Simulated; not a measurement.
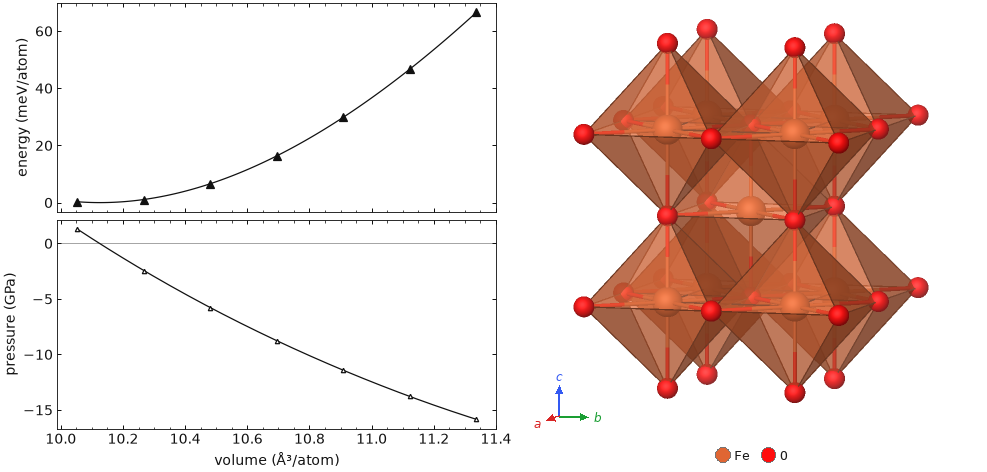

How it was computed, with an electronic-structure code: all-electron LAPW DFT, collinear spins; energies at scaled volumes of the given cell, shape and fractions fixed, counted from the fit's minimum, third-order Birch-Murnaghan fit. Level: PBE, collinear spin.

k mesh 12×12×12; occupations Fermi–Dirac; smearing width 0.05 eV; potentials all electron LAPW, scalar relativistic; program settings basis error eV/atom 0.0005.

Starting cell:
```xyz
2
Lattice="-1.6021 1.6021 2.0834 1.6021 -1.6021 2.0834 1.6021 1.6021 -2.0834" Properties=species:S:1:pos:R:3 pbc="T T T"
Fe    0.0000    0.0000    0.0000
O     0.0000    0.0000    2.0834
```

Energy and pressure against volume for FeO, space group I4/mmm (No. 139). The conventional cell is drawn beside the plot.

A third-order Birch–Murnaghan fit gives V0 = 10.13 Å³/atom, B0 = 181 GPa and B′ = 4.5. The energy rises from 0.29 meV/atom at volume 10.05 Å³/atom to 66.54 meV/atom at 11.34 Å³/atom. The pressure falls from 1.29 GPa at volume 10.05 Å³/atom to −15.84 GPa at 11.34 Å³/atom, and changes sign near 10.13 Å³/atom.

Limits of the calculation: the atomic fractions, and in a volume scan the shape, are frozen while scaling, which makes layered, chain and framework solids too stiff.

Time and hardware: the PBE equation of state behind this (2 atoms in its input) took 5.9 min on 2 threads of AMD EPYC 7R43 (Zen 3). The host was shared with other jobs. The program was a development build.
